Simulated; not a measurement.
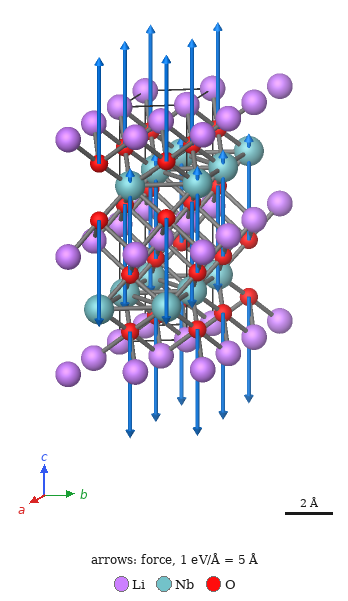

Starting geometry of a crystal of LiNbO$_{2}$ (set up in P6_3/mmc) (coarse preliminary run) with the computed forces as blue arrows. The picture is a ball-and-stick view of the cell of the calculation, repeated 3 × 2 × 1 with one cell outlined, seen slightly off an axis.

Computed with DFT PBEsol, scalar-relativistic, plane waves, PAW. (plane-wave cutoff 420 eV; k-point mesh 6 × 6 × 2; occupations gaussian; smearing width 0.1 eV; no spin polarisation; cell and atoms relaxed; force threshold 0.05 eV/Å; at most 80 steps)

Is this structure relaxed? If not, where do the atoms go?

It isn't relaxed: the largest force vector, on O atoms, is 0.95 eV/Å. The atoms end up moving mostly along the starting forces (cosine between the two patterns 1.00). The largest moves relative to the cell, 0.052 Å, are those of O atoms. Nb and Li stay in place. Cell: a = b 2.921 → 2.893 Å (−1.0 %), c 10.459 → 10.397 Å (−0.6 %). Volume −2.5 %. Among the contacts that change: Li–O 2.156 → 2.107 Å, Nb–Nb 2.921 → 2.893 Å, Nb–O 2.112 → 2.126 Å. The space group stays P6_3/mmc (No. 194). Over 3 accepted moves (4 points after the start) the energy falls by 13.2 meV per atom. Largest force component: 0.95 eV/Å at the start, 0.014 eV/Å at the end. The pressure goes from −0.06 to −0.10 GPa. At 1 point the geometry stayed and the basis and grid were re-selected for the new cell (energy shift of 0.9 meV per atom at most each time). The run took 3.5 s on 4 threads of AMD EPYC 7B13 (Zen 3), on a shared host, peak memory 0.48 GiB.
